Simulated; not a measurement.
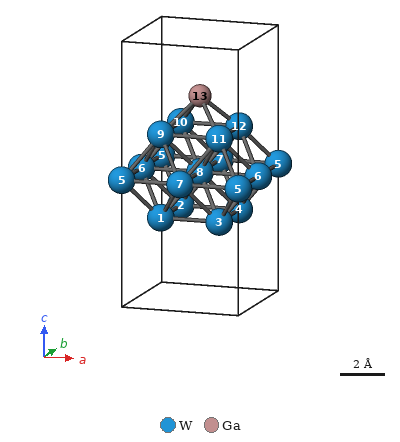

**Figure 1.** The structure as given in the input (ball-and-stick view of the cell of the calculation, with the vacuum cut short, seen slightly off an axis; atoms are numbered from 1 in the order of the input). An atom can appear more than once, as a periodic image.

## Geometry relaxation, with input and output: GaW12 (part 1 of 2)

The run: geometry relaxation of GaW12 (slab, 13 atoms in the cell). Method and program: DFT PBE, scalar-relativistic, plane waves, PAW, PAW set soft_1, no spin polarisation.

The structure derives from an entry of the Crystallography Open Database. The input holds or restrains some coordinates. Figures and captions count atoms from 1; the log counts them from 0 in places.

### Output
```
Engine: dft, aarch64-unknown-linux-gnu
Pseudopotentials: kind: paw
Pseudopotential: W, paw, valence charge 14, recommended cutoff 420 eV (normal), [file]
Pseudopotential: Ga, paw, valence charge 13, recommended cutoff 420 eV (normal), [file]
Functional definition: PBE
  parameter kappa = 0.804
  parameter beta = 0.06672455060314922
  exchange = pbe_x(kappa = kappa, mu = beta*pi^2/3)
  correlation = pbe_c(beta = beta)
Crystal: 13 atoms, lattice volume = 633.851 Å³
Basis set: ecut = 420 eV, 12501 PW (Γ), exchange–correlation on 80×80×270 points (8 copies of the dense FFT grid, shifted against one another)
Bands: 109, of which v1, the nominal top of the filled ones, is band 91 counted from 1 (90 counted from 0)
Symmetry: 8 space group operations
Space group: P4mm (ITA 99), of the structure as read, at distance tolerance 8.6e-5 Å
k-points: 6 of 25
Non-local potential: W, projectors of the file, l = 0: 3, l = 1: 2, l = 2: 2, l = 3: 1
Non-local potential: Ga, projectors of the file, l = 0: 2, l = 1: 2, l = 2: 3, l = 3: 1
PAW form: soft (Blöchl's): semilocal exchange-correlation on the pseudo side does not see the compensation charge
PAW one-centre angular grid: W, 590 points (default); XC on 64 Gauss nodes
PAW one-centre angular grid: Ga, 590 points (default); XC on 64 Gauss nodes
Initial density: superposition of atomic densities (neutral atoms: chi_scale 0, normalization atom)
Initial wavefunctions: pseudopotential atomic-orbital guess
Functional: x = pbe(κ = 0.804, μ = 0.2195149727645171), c = pbe(β = 0.06672455060314922)
SCF iter   1: F=—  HF=-128404.595871 eV  |F-HF|=—  |Δ(HF+E_count)|=         —  Δρ=4.18e-2  dr2=8.21e1  ethr=3.10e-3  p=0.000 e·Å  D=1.27e-6 V/Å  ΔV_dip=-0.00 eV  dr2_dipole=1.11e0  V_vac-E_F(+/−)=7.00/7.00 eV  ⟨swp⟩=10.0  Hψ=3282  notcnv=0
efield: sawtooth ramp at fractional position 0.8292 (placed from the atoms, in the widest stretch of the axis that holds none; the zero of the levels goes with the place), width 0.0400; the density the first Hamiltonian is built on has a dipole p = 0.000 e·Å; the dipole correction subtracts the counter field D = 1.27e-6 V/Å, which shifts the + side's vacuum level by -0.00 eV against the − side's; the planar-averaged density in the ramp window peaks in size at 1.0e-6 e/Å³
preconditioner: auto → LDOS  [metal: Δε(μ)=0.023 eV  Ē_g=5.573 eV  σ=0.100 eV  W_gap=0.13  n_scr=96 (ndim 8)  ℏωp=13.6 eV  f_vac=0.555  D(μ)=14.44/eV (n_scr^D=92)  β→1.0]
SCF iter   2: F=—  HF=-128399.056303 eV  |F-HF|=—  |Δ(HF+E_count)|=    5.54e0  Δρ=3.17e-2  dr2=4.06e1  ethr=3.10e-3  p=0.205 e·Å  D=5.85e-2 V/Å  ΔV_dip=-1.14 eV  dr2_dipole=1.79e0  V_vac-E_F(+/−)=3.13/4.27 eV  ⟨swp⟩=3.8  Hψ=1535  notcnv=0  defer=52
SCF iter   3: F=—  HF=-128395.892640 eV  |F-HF|=—  |Δ(HF+E_count)|=    3.16e0  Δρ=6.27e-3  dr2=1.05e0  ethr=3.10e-3  p=0.024 e·Å  D=6.79e-3 V/Å  ΔV_dip=-0.13 eV  dr2_dipole=1.42e-2  V_vac-E_F(+/−)=4.97/5.10 eV  ⟨swp⟩=3.7  Hψ=1328  notcnv=0  defer=48
SCF iter   4: F=—  HF=-128395.762209 eV  |F-HF|=—  |Δ(HF+E_count)|=   1.30e-1  Δρ=2.42e-3  dr2=6.37e-2  ethr=5.80e-4  p=0.044 e·Å  D=1.26e-2 V/Å  ΔV_dip=-0.25 eV  dr2_dipole=9.49e-4  V_vac-E_F(+/−)=4.59/4.84 eV  ⟨swp⟩=2.3  Hψ=994  notcnv=0  defer=48
SCF iter   5: F=—  HF=-128395.754851 eV  |F-HF|=—  |Δ(HF+E_count)|=   7.36e-3  Δρ=1.17e-3  dr2=1.95e-2  ethr=3.52e-5  p=0.037 e·Å  D=1.06e-2 V/Å  ΔV_dip=-0.21 eV  dr2_dipole=2.97e-5  V_vac-E_F(+/−)=4.53/4.74 eV  ⟨swp⟩=3.0  Hψ=1232  notcnv=0  defer=48
SCF iter   6: F=—  HF=-128395.754150 eV  |F-HF|=—  |Δ(HF+E_count)|=   7.01e-4  Δρ=4.46e-4  dr2=2.60e-3  ethr=1.08e-5  p=0.036 e·Å  D=1.03e-2 V/Å  ΔV_dip=-0.20 eV  dr2_dipole=3.50e-6  V_vac-E_F(+/−)=4.49/4.69 eV  ⟨swp⟩=2.0  Hψ=875  notcnv=0  defer=48
SCF iter   7: F=—  HF=-128395.754001 eV  |F-HF|=—  |Δ(HF+E_count)|=   1.49e-4  Δρ=1.92e-4  dr2=3.05e-4  ethr=1.44e-6  p=0.035 e·Å  D=1.00e-2 V/Å  ΔV_dip=-0.19 eV  dr2_dipole=2.34e-5  V_vac-E_F(+/−)=4.47/4.67 eV  ⟨swp⟩=2.2  Hψ=939  notcnv=0  defer=48
SCF iter   8: F=—  HF=-128395.753998 eV  |F-HF|=—  |Δ(HF+E_count)|=   3.07e-6  Δρ=6.75e-5  dr2=4.50e-5  ethr=1.69e-7  p=0.035 e·Å  D=9.87e-3 V/Å  ΔV_dip=-0.19 eV  dr2_dipole=1.23e-6  V_vac-E_F(+/−)=4.47/4.66 eV  ⟨swp⟩=2.5  Hψ=885  notcnv=0  defer=48
SCF iter   9: F=-128395.754029 eV  HF=-128395.754026 eV  |F-HF|=3.03e-6  |Δ(HF+E_count)|=   2.88e-5  Δρ=2.38e-5  dr2=4.77e-6  ethr=8.63e-9  p=0.034 e·Å  D=9.73e-3 V/Å  ΔV_dip=-0.19 eV  dr2_dipole=6.33e-7  V_vac-E_F(+/−)=4.47/4.66 eV  ⟨swp⟩=24.8  Hψ=7663  notcnv=0
SCF 1 converged in 9 iterations: F = -128395.754029 eV  dr2 = 4.77e-6
  greatest PAW one-centre occupation: 0.999 electrons in one spin orbital (limit 2), on the W atom at site 4 (counted from 0), in its partial waves of l = 0
relax step   1: F+E_penalty+E_count = -128395.75402939 eV  Δ(F+E_penalty+E_count) = +0.000e0 eV  max|allowed force component| = 6.610e-1 eV/Å  Δτ_max = 0.0000 Å  (9 SCF iters, dr2 threshold 1.56e-5 eV, accepted)
Initial density: handed on by an earlier stage of this run
Initial wavefunctions: those handed on with the density
iter 1 solved again at ethr=6.57e-5 eV; its pass at ethr=3.10e-3 eV (dr2=1.19e-1 eV) is discarded
SCF iter   1: F=—  HF=-128395.789654 eV  |F-HF|=—  |Δ(HF+E_count)|=         —  Δρ=2.00e-3  dr2=9.53e-2  ethr=6.57e-5  p=0.034 e·Å  D=9.73e-3 V/Å  ΔV_dip=-0.19 eV  dr2_dipole=2.45e-2  V_vac-E_F(+/−)=4.46/4.65 eV  ⟨swp⟩=2.0  Hψ=1969  notcnv=0  defer=40
efield: sawtooth ramp at fractional position 0.8292 (handed on by an earlier solve), width 0.0400; the density the first Hamiltonian is built on has a dipole p = 0.034 e·Å; the dipole correction subtracts the counter field D = 9.73e-3 V/Å, which shifts the + side's vacuum level by -0.19 eV against the − side's; the planar-averaged density in the ramp window peaks in size at 4.5e-6 e/Å³
preconditioner: auto → LDOS  [metal: Δε(μ)=0.018 eV  Ē_g=5.212 eV  σ=0.100 eV  W_gap=0.10  n_scr=96 (ndim 8)  ℏωp=13.6 eV  f_vac=0.559  D(μ)=22.00/eV (n_scr^D=170)  β→1.0]
SCF iter   2: F=—  HF=-128395.788184 eV  |F-HF|=—  |Δ(HF+E_count)|=   1.47e-3  Δρ=1.30e-3  dr2=2.36e-2  ethr=5.27e-5  p=0.036 e·Å  D=1.01e-2 V/Å  ΔV_dip=-0.20 eV  dr2_dipole=4.52e-5  V_vac-E_F(+/−)=4.46/4.66 eV  ⟨swp⟩=2.3  Hψ=896  notcnv=0  defer=40
SCF iter   3: F=—  HF=-128395.783099 eV  |F-HF|=—  |Δ(HF+E_count)|=   5.08e-3  Δρ=2.83e-4  dr2=3.66e-3  ethr=1.30e-5  p=0.037 e·Å  D=1.06e-2 V/Å  ΔV_dip=-0.21 eV  dr2_dipole=8.88e-4  V_vac-E_F(+/−)=4.45/4.66 eV  ⟨swp⟩=3.0  Hψ=1069  notcnv=0  defer=40
SCF iter   4: F=—  HF=-128395.782886 eV  |F-HF|=—  |Δ(HF+E_count)|=   2.14e-4  Δρ=1.09e-4  dr2=4.78e-4  ethr=2.02e-6  p=0.037 e·Å  D=1.07e-2 V/Å  ΔV_dip=-0.21 eV  dr2_dipole=1.20e-4  V_vac-E_F(+/−)=4.45/4.66 eV  ⟨swp⟩=2.0  Hψ=857  notcnv=0  defer=40
SCF iter   5: F=-128395.782849 eV  HF=-128395.782871 eV  |F-HF|=2.16e-5  |Δ(HF+E_count)|=   1.47e-5  Δρ=4.65e-5  dr2=2.61e-5  ethr=1.51e-8  p=0.037 e·Å  D=1.06e-2 V/Å  ΔV_dip=-0.21 eV  dr2_dipole=1.48e-6  V_vac-E_F(+/−)=4.45/4.66 eV  ⟨swp⟩=19.5  Hψ=7000  notcnv=0
SCF 2 converged in 5 iterations: F = -128395.782849 eV  dr2 = 2.61e-5
relax step   2: F+E_penalty+E_count = -128395.78284922 eV  Δ(F+E_penalty+E_count) = -2.882e-2 eV  max|allowed force component| = 3.526e-2 eV/Å  Δτ_max = 0.0969 Å  (5 SCF iters, dr2 threshold 2.73e-5 eV, accepted)
SCF iter   1: F=—  HF=-128395.783185 eV  |F-HF|=—  |Δ(HF+E_count)|=         —  Δρ=1.36e-4  dr2=2.31e-4  ethr=1.77e-6  p=0.037 e·Å  D=1.06e-2 V/Å  ΔV_dip=-0.21 eV  dr2_dipole=6.12e-5  V_vac-E_F(+/−)=4.45/4.66 eV  ⟨swp⟩=2.0  Hψ=1040  notcnv=0
efield: sawtooth ramp at fractional position 0.8292 (handed on by an earlier solve), width 0.0400; the density the first Hamiltonian is built on has a dipole p = 0.037 e·Å; the dipole correction subtracts the counter field D = 1.06e-2 V/Å, which shifts the + side's vacuum level by -0.21 eV against the − side's; the planar-averaged density in the ramp window peaks in size at 4.4e-6 e/Å³
preconditioner: auto → LDOS  [metal: Δε(μ)=0.022 eV  Ē_g=5.208 eV  σ=0.100 eV  W_gap=0.13  n_scr=96 (ndim 8)  ℏωp=13.6 eV  f_vac=0.559  D(μ)=22.23/eV (n_scr^D=178)  β→1.0]
SCF iter   2: F=—  HF=-128395.783179 eV  |F-HF|=—  |Δ(HF+E_count)|=   6.00e-6  Δρ=8.43e-5  dr2=1.10e-4  ethr=1.27e-7  p=0.037 e·Å  D=1.05e-2 V/Å  ΔV_dip=-0.20 eV  dr2_dipole=4.55e-6  V_vac-E_F(+/−)=4.45/4.66 eV  ⟨swp⟩=2.8  Hψ=1095  notcnv=0
SCF iter   3: F=—  HF=-128395.783161 eV  |F-HF|=—  |Δ(HF+E_count)|=   1.72e-5  Δρ=2.27e-5  dr2=1.14e-5  ethr=6.07e-8  p=0.037 e·Å  D=1.05e-2 V/Å  ΔV_dip=-0.20 eV  dr2_dipole=2.73e-6  V_vac-E_F(+/−)=4.45/4.66 eV  ⟨swp⟩=3.0  Hψ=898  notcnv=0
SCF iter   4: F=—  HF=-128395.782980 eV  |F-HF|=—  |Δ(HF+E_count)|=   1.82e-4  Δρ=3.80e-6  dr2=3.64e-7  ethr=6.29e-9  p=0.037 e·Å  D=1.05e-2 V/Å  ΔV_dip=-0.20 eV  dr2_dipole=1.13e-7  V_vac-E_F(+/−)=4.46/4.66 eV  ⟨swp⟩=3.0  Hψ=970  notcnv=0
SCF iter   5: F=-128395.782980 eV  HF=-128395.782980 eV  |F-HF|=3.42e-9  |Δ(HF+E_count)|=   1.69e-8  Δρ=1.93e-6  dr2=3.61e-8  ethr=5.52e-11  p=0.037 e·Å  D=1.05e-2 V/Å  ΔV_dip=-0.20 eV  dr2_dipole=8.20e-9  V_vac-E_F(+/−)=4.46/4.66 eV  ⟨swp⟩=15.8  Hψ=5383  notcnv=0
SCF 3 converged in 5 iterations: F = -128395.782980 eV  dr2 = 3.61e-8
relax step   3: F+E_penalty+E_count = -128395.78297957 eV  Δ(F+E_penalty+E_count) = -1.304e-4 eV  max|allowed force component| = 1.013e-3 eV/Å  Δτ_max = 0.0056 Å  (5 SCF iters, accepted)
```

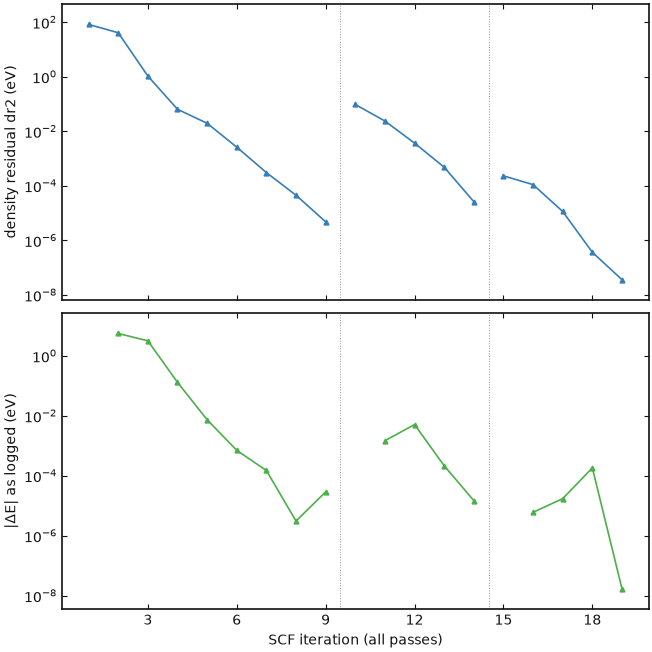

**Figure 2.** Convergence of the self-consistent field: density residual dr2 and size of the energy change against the SCF iteration. The dotted lines part the SCF passes of the relaxation: geometry steps, rejected trials and re-solves on a re-selected basis. The passes take 9, 5 and 5 iterations.

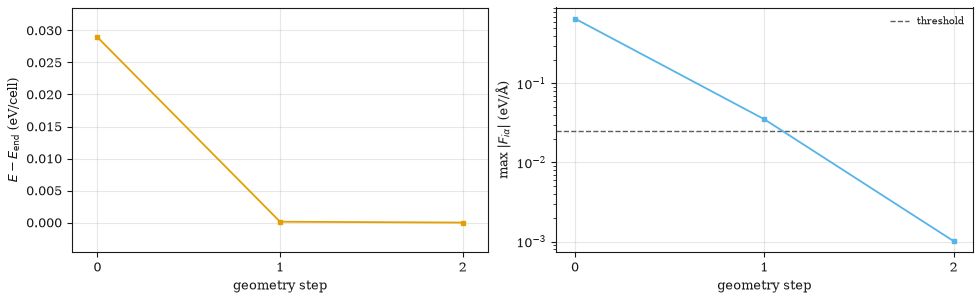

**Figure 3.** Progress of the restrained relaxation, step by step (the first geometry is step 0 here and step 1 in the log).

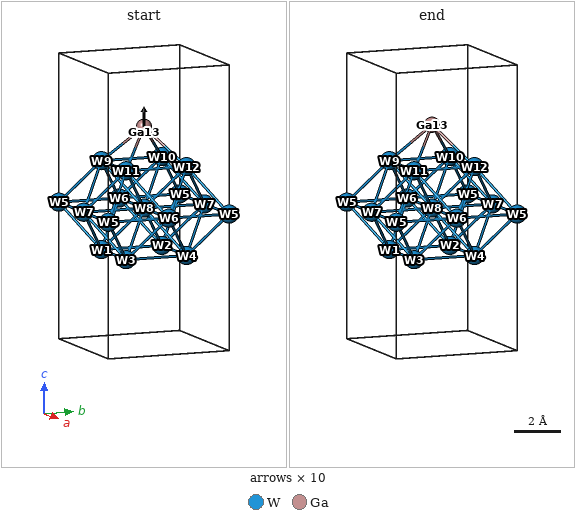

**Figure 4.** Before (left) and after (right) the restrained relaxation, at one scale (ball-and-stick view of the cell of the calculation, with the vacuum cut short, seen slightly off an axis). The black arrows give the displacements, magnified 10 times. After 2 geometry steps the energy has fallen by 29.0 meV per cell of the calculation. The largest force component left free by the constraints goes from 0.66 to 0.001 eV/Å. Ga13 moves most: 0.091 Å. W stays in place. The cell doesn't change. Distances before and after: W10–Ga13 2.598 → 2.657 Å. Among the angles that change: W9–Ga13–W12 102.0° → 98.9°. (Atoms are counted from 1 in the order of the input.)

```
WARN: The output density's exchange-correlation potential varies sharply where the density is thin. Do not read a vacuum level from v_tot or v_xc, or from such a field of the output density. On a cell that repeats whose density bears no net charge and no dipole along the vacuum's axis use v_es (v_loc + v_h of the components); under efield.dipole_correction with no amplitude use v_es + v_field, which holds any external_charges[].barrier, or the levels of the report's work_function block, which leave it out; under a non-zero efield.amplitude the vacuum is tilted and has no level; on a cell that repeats and bears such a dipole with no correction it is tilted too, and efield.dipole_correction with no amplitude gives each side of its ramp a level where efield: is served; in a cell that repeats whose density bears a net charge (total_charge, or a fill off its count) it is curved and has none; of a slab under crystal.periodic whose density bears no net charge use v_es, which has a level on each side, short of where the two are joined; of another it falls or rises all the way out and has none; of a slab beside external_charges read slab_vacuum_level instead, which it has where they leave it neutral. The grid or the basis barely resolves most such structure, and the values can differ between equally converged runs; as a rule a tighter scf.convergence.dr2_threshold does not remove it. Where the density itself ripples (under the LDA too) a higher basis.ecutwfc lessens it. The files hold the spikes' plane waves up to the density's cutoff. Files: v_tot_of_output_density and the like, and their columns of v_z.tsv (output.write_potential); v_xc_of_output_density and the like, and their columns of v_comp_z.tsv (output.write_potential_components). Measured: with its Gaussian average of σ = 0.25 Å subtracted twice, the exchange-correlation potential is over 0.1 eV at 309 of the grid points where the equally averaged density (valence and model cores) is under 1e-3 e/Å³, and 0.383 eV at the most among them, at an averaged density of 6.8e-8 e/Å³. The input density's (outcome.potential() and, of a run that writes arrays, v_tot and v_xc) is over 0.1 eV, so measured, at 58 points of its own thin density, 0.137 eV at the most. See output.write_potential in the manual, Limitations
SCF converged after 5 iterations
Free energy (F): -128395.782980 eV
Harris-Foulkes:  -128395.782980 eV  (|F-HF|=3.42e-9)
Internal energy: -128395.671903 eV  (E = F + TS)
E sigma→0 (E₀):  -128395.727441 eV
Entropy (-TS):   -0.111077 eV (-8.544 meV/atom)
Fermi energy:    3.958112 eV
Dipole field:    D = 0.010409 V/Å  (p = 0.036463 e·Å, saw-weighted, corrected)
Work function:   Φ+ = 4.4561 eV   Φ− = 4.6585 eV
Levels:          The Fermi level and band energies are counted from a zero that moves with the ramp; work functions are not
--- Per-component energies (eV) ---
  E_band       = -4113.765067
  E_kinetic    = 5142.091838
  E_local      = -140973.793981  (includes V_loc(G=0)·N_el)
  E_nonlocal   = -394.197515
  E_hartree    = 68628.208342
  E_xc         = -3252.481287
  E_vxc        = -2800.825519  (∫ρ·V_xc dr)
  E_paw        = -104918.511315  (= ΣΔE_a)
  E_vpaw       = -2344.514341  (= ΣTr[D̂ρ^β])
  E_aug_tail   = 0.001649  (compensation charges beyond the density's cutoff)
  E_efield     = 0.000190  (sawtooth field / dipole correction)
  E_vefield    = 1.040983  (∫n·V_field dr)
  E_ewald      = 47373.010176
  E_smearing   = -0.111077  (= −TS)
  E_closure    = -0.000000  (closes the sum)
  Σ components = -128395.782980   (vs F -128395.782980, Δ=0.00e0)
--- Forces (eV/Å), atoms counted from 1 ---
  atom   1  W      0.00927367     0.00927367     0.04110943
  atom   2  W      0.00927367    -0.00927367     0.04110943
  atom   3  W     -0.00927367     0.00927367     0.04110943
  atom   4  W     -0.00927367    -0.00927367     0.04110943
  atom   5  W      0.00000000     0.00000000    -0.15437481
  atom   6  W     -0.00000000     0.00000000    -0.35854589
  atom   7  W     -0.00000000     0.00000000    -0.35854589
  atom   8  W     -0.00000000     0.00000000    -0.38802224
  atom   9  W     -0.50517143    -0.50517143     0.27405491
  atom  10  W     -0.50517143     0.50517143     0.27405491
  atom  11  W      0.50517143    -0.50517143     0.27405491
  atom  12  W      0.50517143     0.50517143     0.27405491
  atom  13  Ga     0.00000000     0.00000000    -0.00101306
  max |Σ_I F_I| component: 1.55e-4 eV/Å
--- Band table (eV; the first three rows and the last of 6) ---
```

Cost: the PBE relaxation behind this (13 atoms in its input) took 71 s of wall time on 4 threads of Arm Neoverse N1, with a peak memory of 1.6 GiB. Command: `dft run input.yaml --threads 4 --pin off --max-ram 12288MiB --backend cpu --events-out ev --progress --plain --runs-dir out`. The host was shared, so the time is rough. The program was a development build.
